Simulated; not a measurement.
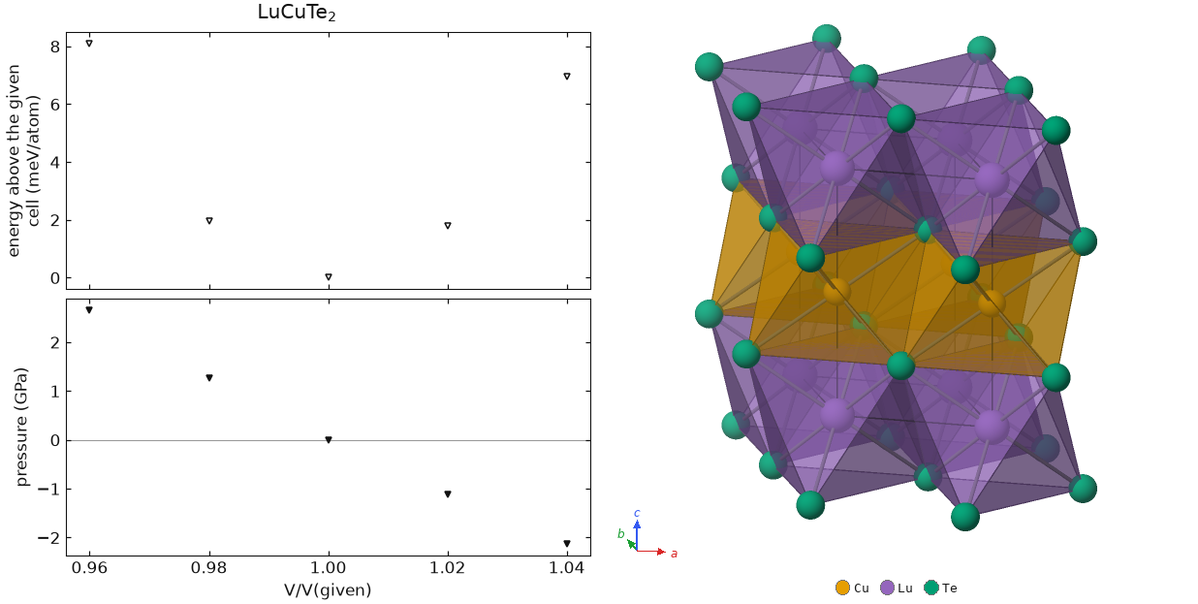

The picture above shows the energy above the given cell and pressure against V/V(given) for LuCuTe₂, space group P-3m1 (No. 164). The conventional cell is drawn beside the plot.

Cell as given: a = 4.193 Å, b = 4.193 Å, c = 6.633 Å, α = 90.00°, β = 90.00°, γ = 120.00°; 4 atoms.

How it was computed, with an electronic-structure code: plane-wave density functional theory, PAW datasets, Gaussian smearing 0.05 eV: equation of state, the given zero-pressure cell scaled in volume with shape and atoms relaxed. Level: r2SCAN, no spin polarisation. The state reached is without moments.

- exact exchange fraction: 0
- fraction rule: fixed
- exchange screening: 0 1/Å
- wave cutoff: 500 eV
- k mesh: 6×6×4

V(given) is 25.25 Å³/atom.

At which V/V(given) is the energy above the given cell least?

The lowest computed point is at V/V(given) 1.00 (0.00 meV/atom).

How does the pressure vary with V/V(given)?

It falls from 2.66 GPa at V/V(given) 0.96 to −2.13 GPa at 1.04, and changes sign near 1.00.

What does the calculation give for the bulk modulus?

59.4 GPa.

What does the calculation give for the bulk modulus pressure slope?

4.63.

Keep in mind: no spin-orbit coupling, which matters for these elements.

Timing: 5 of the runs behind this (r2SCAN fixed-volume relaxation; inputs of 4 atoms) took 20 to 23 s of wall time each (median 21 s), on 4 threads of Arm Neoverse V1. Launch command: `dft run input.yaml --threads 4 --pin off --max-ram 6144MiB --backend cpu --events-out ev --progress --plain --runs-dir out`. The hosts were shared, so the times are rough. The program was a development build.
